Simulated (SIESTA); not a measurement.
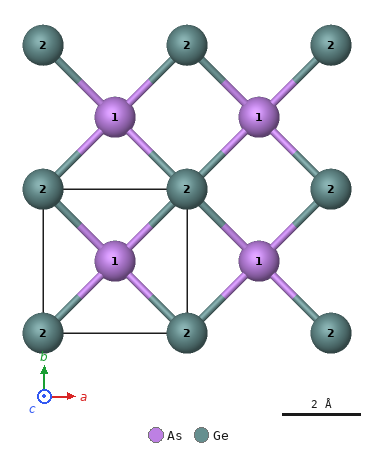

Crystalline GeAs (set up in I4mm), before the relaxation. The picture is a ball-and-stick view of the conventional cell (2 times the calculation's cell), repeated 2 × 2 × 1 with one cell outlined, seen along the c axis. Lengths and directions refer to the drawn axes.

The run lets cell and atoms move.

All numbers below come from Kohn-Sham DFT of a periodic cell, RGE2, PseudoDojo 0.5 standard, converted to PSML (SIESTA 5.4.2).

Input file:
```
SystemName                      GeAs
SystemLabel                     GeAs
NumberOfSpecies                 2
NumberOfAtoms                   2
%block ChemicalSpeciesLabel
  1  33 As
  2  32 Ge
%endblock ChemicalSpeciesLabel

LatticeConstant                 1.0 Ang
%block LatticeVectors
    -1.8665950000     1.8665950000     3.0290370000
     1.8665950000    -1.8665950000     3.0290370000
     1.8665950000     1.8665950000    -3.0290370000
%endblock LatticeVectors
AtomicCoordinatesFormat         Fractional
%block AtomicCoordinatesAndAtomicSpecies
     0.4159460000     0.4159460000     0.0000000000  1  As
     0.9980540000     0.9980540000     0.0000000000  2  Ge
%endblock AtomicCoordinatesAndAtomicSpecies

%block kgrid.MonkhorstPack
    8   0   0  0.0
    0   8   0  0.0
    0   0   8  0.0
%endblock kgrid.MonkhorstPack
%block XC.Mix
  2
  GGA LIBXC-00-GGA_X_RGE2 1.0 0.0
  GGA LIBXC-00-GGA_C_RGE2 0.0 1.0
%endblock XC.Mix
PAO.BasisSize                   DZDP
PAO.EnergyShift                 0.002 Ry
Mesh.Cutoff                     1200 Ry
OccupationFunction              FD
ElectronicTemperature           0.05 eV
MaxSCFIterations                120
SCF.MustConverge                false
SCF.Mixer.Method                Pulay
SCF.Mixer.Weight                0.25
SCF.Mixer.History               8
SCF.DM.Tolerance                5.0e-05
SCF.H.Tolerance                 1.0e-03 eV
WriteForces                     true
Charge.Mulliken                 end
MD.TypeOfRun                    Broyden
MD.Steps                        40
MD.MaxForceTol                  0.01 eV/Ang
MD.MaxDispl                     0.1 Ang
WriteCoorStep                   true
AtomCoorFormatOut               Fractional
MD.VariableCell                 true
MD.MaxStressTol                 0.05 GPa
%block PAO.PolarizationScheme
  As non-perturbative
  Ge non-perturbative
%endblock PAO.PolarizationScheme
```

Launched with:
```bash
siesta < GeAs.fdf > GeAs.out 2>&1
```

Predict the outcome.

The largest moves relative to the cell, 0.007 Å, are those of As1 and Ge2. Ge2 goes along −c. By element the largest moves are Ge 0.007 Å, As 0.007 Å. Cell: a = b 3.733 → 3.758 Å (+0.7 %), c 6.058 → 6.077 Å (+0.3 %). Volume +1.6 %. Some distances before and after: As1–Ge2 2.532 → 2.553 Å, As1–Ge2 (another image) 2.686 → 2.700 Å. The space group stays I4mm (No. 107). Over 6 geometry steps the energy falls by 3.9 meV per cell of the calculation. The largest force component goes from 0.13 to 0.0037 eV/Å. Pressure: 1.45 GPa at the start and 0.03 GPa at the end.

Time and hardware: the RGE2 cell relaxation behind this (2 atoms in its input) needed 13 min of wall time on one thread of Arm Neoverse V2. The host was shared, so the time is rough.
